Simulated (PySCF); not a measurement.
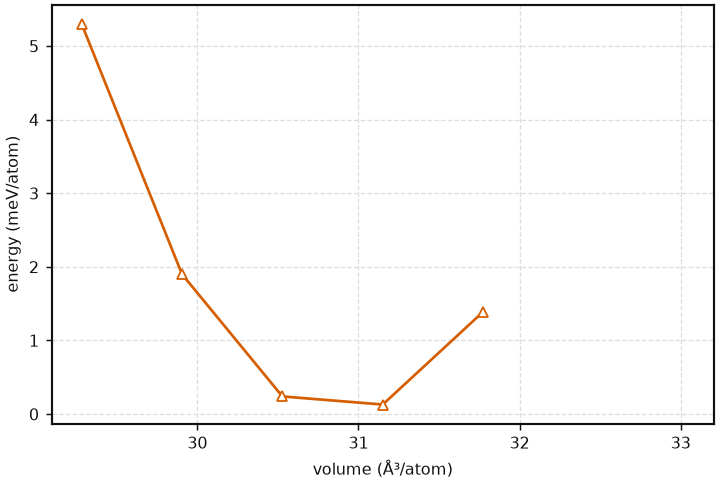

The figure shows the energy against volume for KCl, space group Fm-3m (No. 225).

Cell as given: a = 4.450 Å, b = 4.450 Å, c = 4.450 Å, α = 60.00°, β = 60.00°, γ = 60.00°; 2 atoms.

How it was computed, with PySCF 2.14.0: periodic DFT in Gaussian orbitals, no spin polarisation; energies at scaled volumes of the given cell, shape and fractions fixed, counted from the fit's minimum, third-order Birch-Murnaghan fit. Level: PBEsol.

k mesh 3×3×3; occupations Fermi–Dirac; smearing width 0.05 eV; potentials DZVP MOLOPT SR/GTH PBE; density cutoff 86 Ha; program settings basis Cl DZVP-MOLOPT-SR-GTH-q7, basis K DZVP-MOLOPT-SR-GTH-q9.

The points at volume 32.40 Å³/atom and 33.02 Å³/atom are left out of the plot. What values does the calculation give there?

```
volume (Å³/atom)  energy (meV/atom)
           32.40               3.87
           33.02               7.42
```

Note: coarse k mesh.

Time and hardware: a run of the PySCF calculation behind this (2 atoms in its input) took 12 min of wall time on 4 threads of Arm Neoverse V1. The host was shared, so the time is rough.
